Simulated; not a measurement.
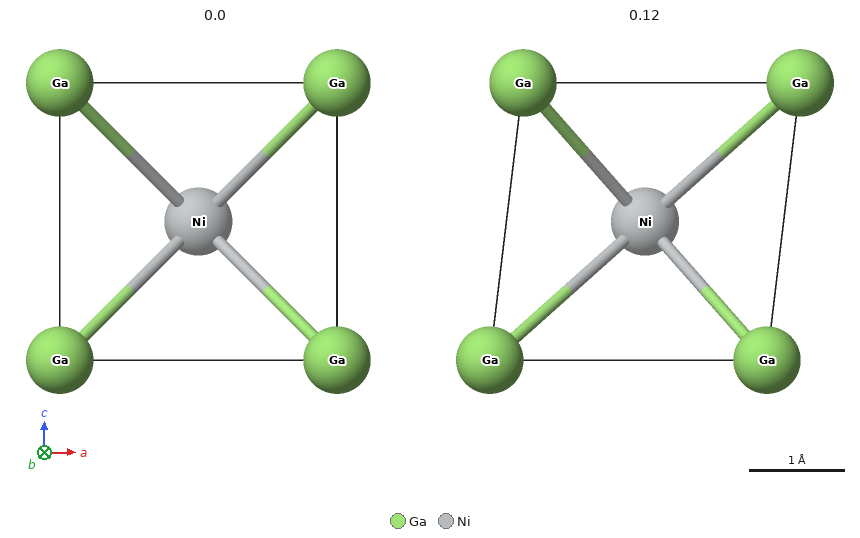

Crystalline GaNi (set up in Pm-3m), under shear of c along a (cell held, atoms fixed by symmetry), with energies (extrapolated to zero smearing) counted from the relaxed crystal, which is the row at zero. The picture shows the first and the last member. A ball-and-stick model of the cell of the calculation, seen along the b axis.

Computed with an electronic-structure code: DFT PBE, scalar-relativistic, plane waves, PAW. Settings: plane-wave cutoff 420 eV; k-point mesh 14 × 14 × 14; occupations gaussian; smearing width 0.1 eV; no spin polarisation.

```json
{"strain": "0.0", "energy (meV/atom)": "0.00", "a (Å)": "2.918", "c (Å)": "2.918"}
{"strain": "0.02", "energy (meV/atom)": "1.08", "a (Å)": "2.918", "c (Å)": "2.919"}
{"strain": "0.04", "energy (meV/atom)": "4.52", "a (Å)": "2.918", "c (Å)": "2.920"}
{"strain": "0.06", "energy (meV/atom)": "?", "a (Å)": "?", "c (Å)": "?"}
{"strain": "0.08", "energy (meV/atom)": "19.06", "a (Å)": "2.918", "c (Å)": "2.927"}
{"strain": "0.12", "energy (meV/atom)": "42.98", "a (Å)": "2.918", "c (Å)": "2.939"}
```

> Fill in the missing row.

A parabola through three neighbouring rows (0.02, 0.04, 0.08) gives, with Lagrange weights, (−0.3333)(1.08) + (1.0000)(4.52) + (0.3333)(19.06) = 10.51 meV/atom. The calculation gives 10.52 meV/atom (a = 2.918 Å, c = 2.923 Å). The estimate is 0.01 meV/atom too low. From the first member to the last: Ga–Ni 2.527 → 2.632 Å, Ga–Ni 2.527 → 2.430 Å.

The whole series:

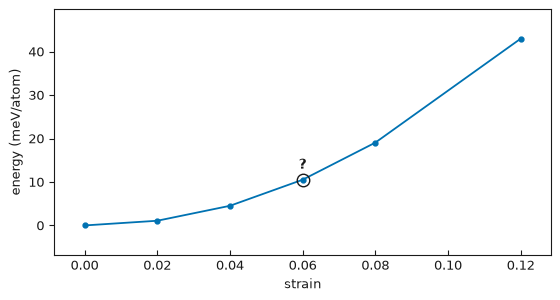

Time and hardware: 6 of the runs behind this (PBE single point; inputs of 2 atoms) took 2.1 to 8.8 s of wall time each (median 8.5 s), on one thread (processor not recorded). The program was a development build.
